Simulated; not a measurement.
## Si4SO8: geometry relaxation (part 1 of 4)

Si4SO8 (slab, 13 atoms in the cell), computed with DFT PBE, scalar-relativistic, plane waves, PAW, spin-polarised.

The structure derives from an entry of the Crystallography Open Database. The input holds or restrains some coordinates. It belongs to a series of runs on one base structure; here: S over the place (0/6, 2/6) of the surface cell, its height relaxed. Figures and captions count atoms from 1; the log counts them from 0 in places.

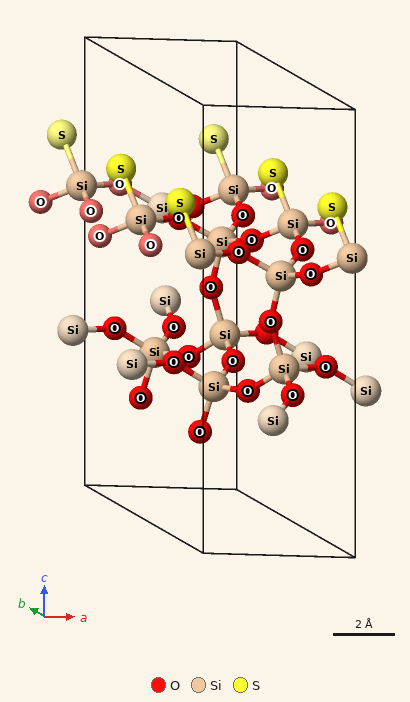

Figure 1. The starting structure (ball-and-stick view of the 1 × 2 repeat of the cell, with the vacuum cut short, seen slightly off an axis; neighbours outside the cell are drawn fainter). An atom can appear more than once, as a periodic image.

## Key numbers

```tsv
quantity	value
outcome	converged under the restraints of the input
electrons treated	70
free energy	−7991.4541 eV
work function, top face	6.14 eV
work function, bottom face	8.34 eV
Fermi energy	−3.640 eV
gap on the k-point mesh	none (metallic)
net moment of the cell	2.00 μB
integrated absolute moment	2.15 μB
final volume	577.85 Å³
work function (upper face)	6.14 eV
largest force (length of the vector) at the end, held atoms and coordinates included	2.841 eV/Å
hardware	2 threads of Arm Neoverse V2, 24 GiB of memory available, shared host
wall time	8.5 min (CPU time 17 min)
peak memory	1.3 GiB
```

The electronic state found may not be the lowest one. Notes on the run: a screening estimate came out negative during mixing; the exchange-correlation potential is rough where the density is thin.

## Input file
```yaml
crystal:
  lattice:
    - [5.0267385392, 0.0, 0.0]
    - [-2.5133692696, 4.4641492588, 0.0]
    - [0.0, 0.0, 25.7508055714]
  atoms:
    - { symbol: O, position: [0.2311027574, 0.6462280352, 0.3300867608] }
    - { symbol: Si, position: [0.3169824282, 0.6339648563, 0.3905849928] }
    - { symbol: O, position: [0.452439279, 0.404878558, 0.3959070206] }
    - { symbol: O, position: [0.5736164919, 0.9632104634, 0.4107510701] }
    - { symbol: O, position: [0.0107711844, 0.5215423687, 0.4255951197] }
    - { symbol: Si, position: [0.6462280352, 0.2924560704, 0.4309171474] }
    - { symbol: O, position: [0.5522936911, 0.2796003728, 0.493062519] }
    - { symbol: Si, position: [0.617912865, 0.273915836, 0.553423905] }
    - { symbol: O, position: [0.7191904829, 0.0225863895, 0.5672729571] }
    - { symbol: O, position: [0.8868939219, 0.5996347902, 0.5751489759] }
    - { symbol: O, position: [0.306088267, 0.1859913298, 0.5867931186] }
    - { symbol: Si, position: [0.9522262688, 0.9291928631, 0.594091935] }
    - { symbol: S, position: [0.9522262688, 1.2625261964, 0.646129142], spin: 2.0 }
basis:
  ecutwfc: 420
kpoints:
  mp_grid: { grid: [6, 6, 1] }
hamiltonian:
  xc: pbe
scf:
  occupations: { method: gaussian, width: 0.05 }
output:
  forces: true
  eigenvalues: true
  populations: true
  write_density: true
  write_potential: true
  elf: true
  volumetric_format: npy
magnetization:
  spin_polarized: true
relax:
  adjacent_minimum: "off"
  f_tol: 0.02
  max_steps: 25
  constraints:
    - { sites: [0, 1, 2, 3, 4, 5, 6, 7, 8, 9, 10, 11] }
    - { site: 12, fix: xy }
efield:
  axis: 3
  dipole_correction: true
  ramp_width: 0.04
```

Run as:
```bash
dft run input.yaml --threads 2 --pin off --max-ram 5120MiB --backend cpu --events-out ev --progress --plain --runs-dir out
```

## Output
```
Engine: dft, aarch64-unknown-linux-gnu
Pseudopotentials: kind: paw
Pseudopotential: O, paw, valence charge 6, recommended cutoff 420 eV (normal), O.paw
Pseudopotential: Si, paw, valence charge 4, recommended cutoff 420 eV (normal), Si.paw
Pseudopotential: S, paw, valence charge 6, recommended cutoff 420 eV (normal), S.paw
Functional definition: PBE
  parameter kappa = 0.804
  parameter beta = 0.06672455060314922
  exchange = pbe_x(kappa = kappa, mu = beta*pi^2/3)
  correlation = pbe_c(beta = beta)
Crystal: 13 atoms, lattice volume = 577.851 Å³
Basis set: ecut = 420 eV, 11353 PW (Γ), exchange–correlation on 72×72×360 points (8 copies of the dense FFT grid, shifted against one another)
Bands: 49, of which v1, the nominal top of the filled ones, is band 35 counted from 1 (34 counted from 0)
Symmetry: 1 space group operations
k-points: 20 of 36 (time reversal used)
Non-local potential: O, projectors of the file, l = 0: 2, l = 1: 2, l = 2: 1
Non-local potential: Si, projectors of the file, l = 0: 2, l = 1: 2, l = 2: 2
Non-local potential: S, projectors of the file, l = 0: 2, l = 1: 2, l = 2: 2
PAW form: soft (Blöchl's): semilocal exchange-correlation on the pseudo side does not see the compensation charge
PAW one-centre angular grid: O, 110 points (default); XC on 64 Gauss nodes
PAW one-centre angular grid: Si, 110 points (default); XC on 64 Gauss nodes
PAW one-centre angular grid: S, 110 points (default); XC on 64 Gauss nodes
Initial density: superposition of atomic densities (neutral atoms: chi_scale 0, normalization atom)
Starting moments: Σ|m| = 2 μB on 1 of 13 sites
Initial wavefunctions: pseudopotential atomic-orbital guess
Functional: x = pbe(κ = 0.804, μ = 0.2195149727645171), c = pbe(β = 0.06672455060314922)
```
